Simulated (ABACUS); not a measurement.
## Electronic-structure run, with input and output: Ir (part 2 of 2)

Continued. System: Ir (Fm-3m, 1 atom in the cell). Method: Kohn-Sham DFT of a periodic cell, B86bPBE, SSSP 1.3 efficiency PBE, no spin polarisation (ABACUS 3.10.1); cutoff 748.31 eV, 10×10×10 k-mesh, fermi-dirac of 0.05 eV. The structure derives from an entry of the Crystallography Open Database.

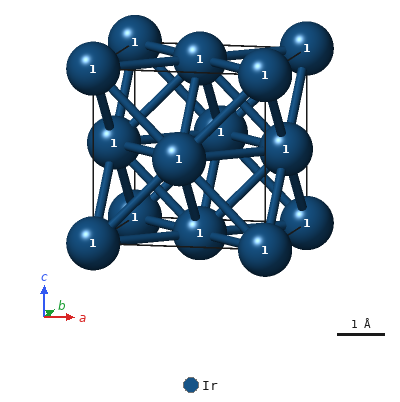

*The structure as given in the input (ball-and-stick view of the cell 4 times as large as that of the calculation, set on its symmetry axes, seen slightly off an axis; atoms are numbered from 1 in the order of the input).*

Log, continued
```
----------------------------------------------------------
     Energy           Rydberg                 eV
----------------------------------------------------------
 E_KohnSham     -181.9131047839      -2475.0547659322
 E_Harris       -182.0174212387      -2476.4740641132
 E_Fermi        1.8564648269         25.2584997825
----------------------------------------------------------

 PW ALGORITHM --------------- ION=   1  ELEC=   4--------------------------------

 Density error is 7.03236386761e-06
                          Error Threshold = 3.10337032822e-06
----------------------------------------------------------
     Energy           Rydberg                 eV
----------------------------------------------------------
 E_KohnSham     -181.9131761336      -2475.0557366940
 E_Harris       -181.8981977131      -2474.8519448294
 E_Fermi        1.8513580751         25.1890188594
----------------------------------------------------------

 PW ALGORITHM --------------- ION=   1  ELEC=   5--------------------------------

 Density error is 9.7132401629e-07
                          Error Threshold = 4.68824257841e-08
----------------------------------------------------------
     Energy           Rydberg                 eV
----------------------------------------------------------
 E_KohnSham     -181.9131781341      -2475.0557639130
 E_Harris       -181.9192157896      -2475.1379104299
 E_Fermi        1.8522248905         25.2008124878
----------------------------------------------------------

 PW ALGORITHM --------------- ION=   1  ELEC=   6--------------------------------

 Density error is 5.4917437016e-10
                          Error Threshold = 6.47549344194e-09
----------------------------------------------------------
     Energy           Rydberg                 eV
----------------------------------------------------------
 E_KohnSham     -181.9131782995      -2475.0557661634
 E_KS(sigma->0) -181.9128546450      -2475.0513626174
 E_Harris       -181.9130488881      -2475.0540054301
 E_band         3.0175235167         41.0555136768
 E_one_elec     -6.3401055976        -86.2615620488
 E_Hartree      17.5026516855        238.1357930320
 E_xc           -50.5881231012       -688.2867253016
 E_Ewald        -142.4869539771      -1938.6344647530
 E_entropy(-TS) -0.0006473091        -0.0088070920
 E_descf        0.0000000000         0.0000000000
 E_exx          0.0000000000         0.0000000000
 E_Fermi        1.8519679905         25.1973171842
----------------------------------------------------------

 charge density convergence is achieved
 final etot is -2475.0557662 eV
 EFERMI = 25.197317184 eV
The vacuum level is 23.073353375 eV

 STATE ENERGY(eV) AND OCCUPATIONS    NSPIN == 1
 1/12 kpoint (Cartesian) = 0.0000 0.0000 0.0000 (645 pws)
       1       -24.2200     0.00200000
       2       -24.2200     0.00200000
       3       -24.2200     0.00200000
       4        14.0529     0.00200000
       5        21.2157     0.00200000
       6        21.2157     0.00200000
       7        21.2157     0.00200000
       8        23.9239     0.00200000
       9        23.9239     0.00200000
      10        35.6502        0.00000
      11        38.7988        0.00000
      12        44.3579        0.00000
      13        44.3579        0.00000
      14        44.3579        0.00000
      15        50.0303        0.00000
      16        59.5013        0.00000
      17        59.5013        0.00000
      18        59.5013        0.00000

 2/12 kpoint (Cartesian) = 0.026101 0.026101 0.026101 (646 pws)
       1       -24.3002      0.0160000
       2       -24.2309      0.0160000
       3       -24.2309      0.0160000
       4        14.4958      0.0160000
       5        20.9926      0.0160000
       6        21.3967      0.0160000
       7        21.3967      0.0160000
       8        23.8138      0.0160000
       9        23.8138      0.0160000
      10        35.6500        0.00000
      11        39.5509        0.00000
      12        42.6763        0.00000
      13        45.1053        0.00000
      14        45.1053        0.00000
      15        52.0502        0.00000
      16        55.7203        0.00000
      17        57.1141        0.00000
      18        57.1141        0.00000

 3/12 kpoint (Cartesian) = 0.052203 0.052203 0.052203 (646 pws)
       1       -24.5068      0.0160000
       2       -24.2595      0.0160000
       3       -24.2595      0.0160000
       4        15.6396      0.0160000
       5        20.6553      0.0160000
       6        21.6733      0.0160000
       7        21.6733      0.0160000
       8        23.8266      0.0160000
       9        23.8266      0.0160000
      10        35.6496        0.00000
      11        39.9481        0.00000
      12        41.2823        0.00000
      13        47.1620        0.00000
      14        47.1620        0.00000
      15        50.1369        0.00000
      16        52.8155        0.00000
      17        52.8155        0.00000
      18        57.4901        0.00000

 4/12 kpoint (Cartesian) = 0.078304 0.078304 0.078304 (640 pws)
       1       -24.7557      0.0160000
       2       -24.2946      0.0160000
       3       -24.2946      0.0160000
       4        16.7318      0.0160000
       5        21.1463      0.0160000
       6        21.5397      0.0160000
       7        21.5397      0.0160000
       8        24.5472      0.0160000
       9        24.5472      0.0160000
      10        35.6474        0.00000
      11        37.3869        0.00000
      12        40.8989        0.00000
      13        48.4205        0.00000
      14        48.4205        0.00000
      15        49.5047        0.00000
      16        50.4106        0.00000
      17        50.4106        0.00000
      18        62.7013        0.00000

 5/12 kpoint (Cartesian) = 0.10441 0.10441 0.10441 (634 pws)
       1       -24.9526      0.0160000
       2       -24.3227      0.0160000
       3       -24.3227      0.0160000
       4        17.0241      0.0160000
       5        21.2401      0.0160000
       6        21.2401      0.0160000
       7        23.0395      0.0160000
       8        25.5586    1.16417e-05
       9        25.5586    1.16417e-05
      10        34.3707    3.34736e-82
      11        35.6576        0.00000
      12        39.0999        0.00000
      13        45.5245        0.00000
      14        45.5245        0.00000
      15        53.0111        0.00000
      16        53.5122        0.00000
      17        53.5122        0.00000
      18        62.6607        0.00000

 6/12 kpoint (Cartesian) = 0.13051 0.13051 0.13051 (652 pws)
       1       -25.0270     0.00800000
       2       -24.3336     0.00800000
       3       -24.3336     0.00800000
       4        17.0148     0.00800000
       5        21.1110     0.00800000
       6        21.1110     0.00800000
       7        24.4490     0.00800000
       8        26.0351    4.22777e-10
       9        26.0351    4.22777e-10
      10        32.5404    1.32268e-66
      11        35.6537        0.00000
      12        38.4728        0.00000
      13        44.3865        0.00000
      14        44.3865        0.00000
      15        55.2766        0.00000
      16        55.2766        0.00000
      17        56.2610        0.00000
      18        60.8959        0.00000

[... levels at 6 further k points ...]

------------------------------------------------------------------------------------------
 TOTAL-FORCE (eV/Angstrom)
------------------------------------------------------------------------------------------
                       Ir1         0.0000000000         0.0000000000         0.0000000000
------------------------------------------------------------------------------------------

----------------------------------------------------------------
 TOTAL-STRESS (KBAR)
----------------------------------------------------------------
       134.6548154320         0.0000000000         0.0000000000
         0.0000000000       134.6548154320        -0.0000000000
        -0.0000000000         0.0000000000       134.6548154320
----------------------------------------------------------------
 TOTAL-PRESSURE: 134.654815 KBAR

 --------------------------------------------
 !FINAL_ETOT_IS -2475.0557661633729367 eV
 --------------------------------------------
```

Standard output
```
ABACUS v3.10.1

               Atomic-orbital Based Ab-initio Computation at UStc

 dft_functional readin is: GGA_X_B86_MGC+GGA_C_PBE
 dft_functional in pseudopot file is: PBE
 Please make sure this is what you need

%%%%%%%%%%%%%%%%%%%%%%%%%%%%%%%%%%%%%%%%%%%%%%%%%%%%%%%%%%%%%%%%%%%%%%%%%%%%%%%%%%%%%%%%%%%%%%%%%%%%%%%%%
 Warning: the number of valence electrons in pseudopotential > 9 for Ir: [Xe] 4f14 5d7 6s2
 Pseudopotentials with additional electrons can yield (more) accurate outcomes, but may be less efficient.
 If you're confident that your chosen pseudopotential is appropriate, you can safely ignore this warning.
%%%%%%%%%%%%%%%%%%%%%%%%%%%%%%%%%%%%%%%%%%%%%%%%%%%%%%%%%%%%%%%%%%%%%%%%%%%%%%%%%%%%%%%%%%%%%%%%%%%%%%%%%

 UNIFORM GRID DIM        : 25 * 25 * 25
 UNIFORM GRID DIM(BIG)   : 36 * 36 * 36
 UNIFORM GRID DIM(DENSE) : 36 * 36 * 36
func,idGGA_X_B86_MGC 105
func,idGGA_C_PBE 130
 ---------------------------------------------------------
 Self-consistent calculations for electrons
 ---------------------------------------------------------
 SPIN    KPOINTS         PROCESSORS  THREADS
 1       47              4           4
 ---------------------------------------------------------
 Use plane wave basis
 ---------------------------------------------------------
 ELEMENT NATOM       XC
 Ir      1
 ---------------------------------------------------------
 Initial plane wave basis and FFT box
 ---------------------------------------------------------
 -------------------------------------------
 SELF-CONSISTENT :
 -------------------------------------------
 START CHARGE      : atomic
 ITER       ETOT/eV          EDIFF/eV         DRHO
 DA1     -2.47287387e+03   0.00000000e+00   6.3306e-01
 DA2     -2.47494407e+03  -2.07020232e+00   3.2714e-02
 DA3     -2.47505477e+03  -1.10696833e-01   4.6551e-04
 DA4     -2.47505574e+03  -9.70761828e-04   7.0324e-06
 DA5     -2.47505576e+03  -2.72190050e-05   9.7132e-07
 DA6     -2.47505577e+03  -2.25033444e-06   5.4917e-10
----------------------------------------------------------------
 TOTAL-STRESS (KBAR)
----------------------------------------------------------------
       134.6548154320         0.0000000000         0.0000000000
         0.0000000000       134.6548154320        -0.0000000000
        -0.0000000000         0.0000000000       134.6548154320
----------------------------------------------------------------
 TOTAL-PRESSURE: 134.654815 KBAR
```

This output came from the following input.

The input
```
INPUT_PARAMETERS
suffix              Ir
calculation         scf
basis_type          pw
pseudo_dir          ./
symmetry            1
dft_functional      GGA_X_B86_MGC+GGA_C_PBE
ecutwfc             55
pseudo_rcut         10
nspin               1
nbands              18
ks_solver           dav
smearing_method     fd
smearing_sigma      0.00367493
scf_thr             1e-08
scf_nmax            100
mixing_type         broyden
mixing_beta         0.7
cal_force           1
cal_stress          1
ecutrho             440
out_chg             1
out_pot             2
out_elf             0
kpar                4
```

File STRU
```
ATOMIC_SPECIES
Ir 192.2170 Ir_pbe_v1.2.uspp.F.UPF

LATTICE_CONSTANT
1.8897261246

LATTICE_VECTORS
0.0000000000 1.9156000000 1.9156000000
1.9156000000 0.0000000000 1.9156000000
1.9156000000 1.9156000000 0.0000000000

ATOMIC_POSITIONS
Direct

Ir
0.0
1
0.0000000000 0.0000000000 0.0000000000 1 1 1
```

File KPT
```
K_POINTS
0
Gamma
10 10 10 0 0 0
```

Command:
```bash
OMP_NUM_THREADS=1 mpirun -np 4 abacus > log
```

Key numbers

```json
{"quantity": "outcome", "value": "converged"}
{"quantity": "space group (tolerance 0.01 Å)", "value": "Fm-3m (225)"}
{"quantity": "electrons treated", "value": "15"}
{"quantity": "free energy", "value": "−2475.0558 eV"}
{"quantity": "Fermi energy of the self-consistent step", "value": "25.197 eV"}
{"quantity": "gap on the k-point mesh", "value": "none (metallic)"}
{"quantity": "pressure", "value": "13.47 GPa"}
{"quantity": "largest force (length of the vector)", "value": "under 0.001 eV/Å"}
{"quantity": "hardware", "value": "4 threads of AMD EPYC (Zen 3), 16 GiB of memory available, shared host"}
```

Remarks

Spin–orbit coupling is left out, which matters for Ir. The cell is under a pressure of 13.5 GPa at this level, so it is not at its volume of zero pressure.
